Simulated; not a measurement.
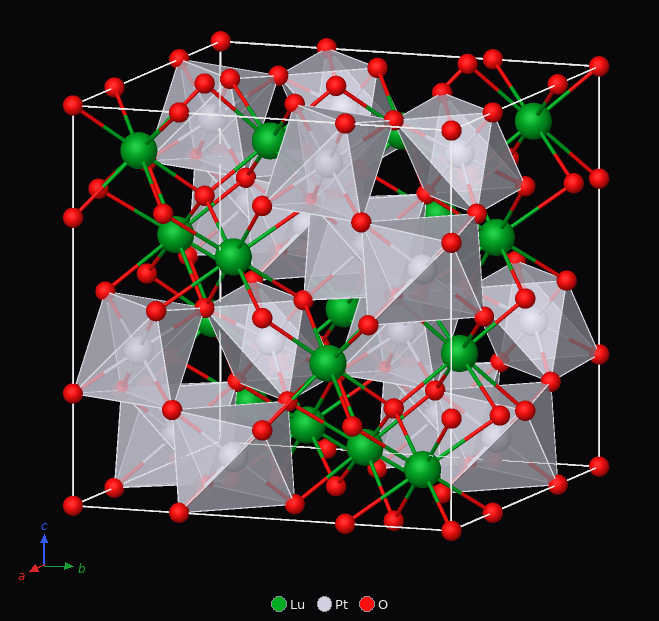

Polyhedral representation of a periodic structure, projected slightly off an axis. The parallelepiped is the conventional unit cell. A few atoms beyond the faces are included.

Bond cut-offs: Lu–O up to 2.98 Å, O–Pt up to 2.54 Å (cut-off distances).

The composition is Lu2Pt2O7.

> Which atoms are bonded to Pt?

Six O in a distorted octahedral arrangement.

> Which atoms are bonded to Lu?

Eight O in a distorted cubic arrangement.

> What extended units do the bonds make?

The bonds build a three-dimensional framework.

> What polyhedra appear, and what do they share?

The polyhedra are PtO6 octahedra; they share corners.

The initial geometry was a structure listed in the Materials Project. Earlier steps of the study may have refined or changed the cell and positions. A calculation with the program used it as input.

At this level of theory the cell isn't at rest (compressed, at 8 GPa), so its distances can differ from those at equilibrium, the more so the softer the solid.

Timing: the run behind this (22 atoms in its input) needed 48 s on one thread of Arm Neoverse V1. Command: `dft run input.yaml --threads 1 --pin off --max-ram 2560MiB --backend cpu --events-out ev --progress --plain --runs-dir out`. The host was shared, and the program was a development build.
